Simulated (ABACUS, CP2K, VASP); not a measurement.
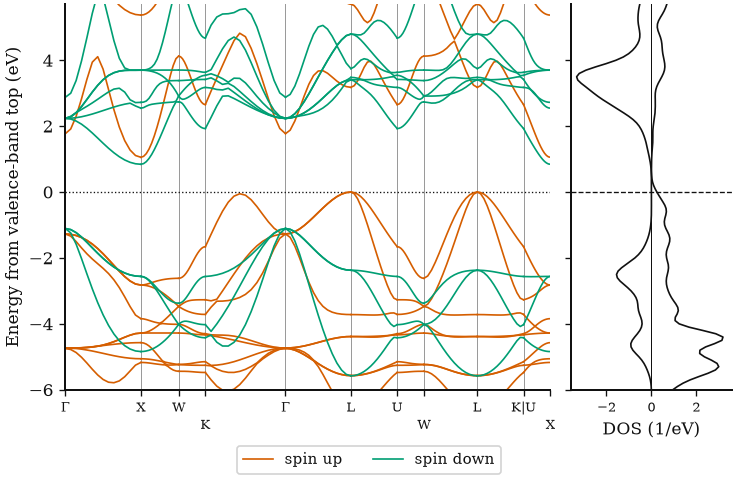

Band structure and density of states. Energies are counted from the top of the valence band. Spin-down states are drawn negative. The DOS curve is built from the levels of the k mesh with Gaussians 0.55 eV wide, which also blur the band edges; ripples of that width can come from the mesh.

> Which system does the plot belong to?
A. WC, space group P-6m2 (No. 187), 2 atoms in the cell (a = 2.907 Å, c = 2.837 Å (hexagonal axes)); revTPSS
B. PbO, space group P4/nmm, 4 atoms in the cell (a = 3.990 Å, c = 5.010 Å (tetragonal axes)); PBEsol
C. rocksalt MnS, space group Fm-3m, 2 atoms in the primitive cell (cubic a = 5.295 Å); PBE+U
D. rocksalt InAs, space group Fm-3m, 2 atoms in the primitive cell (cubic a = 5.755 Å); rPW86PBE

C. A semiconductor. The gap along this path is 0.84 eV and indirect, from the valence-band top at L to the conduction-band bottom at X; the smallest direct gap within one spin is 3.04 eV, at Γ. The top filled level has spin up and the bottom empty one spin down. A face-centred cubic lattice: the path Γ–X–W–K–Γ–L–U–W–L–K|U–X runs through the special points of its Brillouin zone. The two spin channels differ: the cell has a net moment of 5.0 μB, with spin up in the majority.

Method: PBE, Mn d U = 3.9 eV, VASP PAW PBE potentials, release 64 (Mn_pv, S), collinear spin, ferromagnetic start, no spin-orbit coupling, 10×10×10 k mesh, 520 eV cutoff (VASP 6.6.1).

The run ends ferromagnetic, with 5.00 μB a cell. A cell with one magnetic atom can't hold antiferromagnetic order, which such compounds often take. The cell was derived from a database entry in an earlier step, so it needn't be the measured one.

Time and hardware: PBEsol band structure in CP2K (4 atoms), 6.9 s on 4 MPI ranks. The hosts were shared with other jobs, which can slow a run.
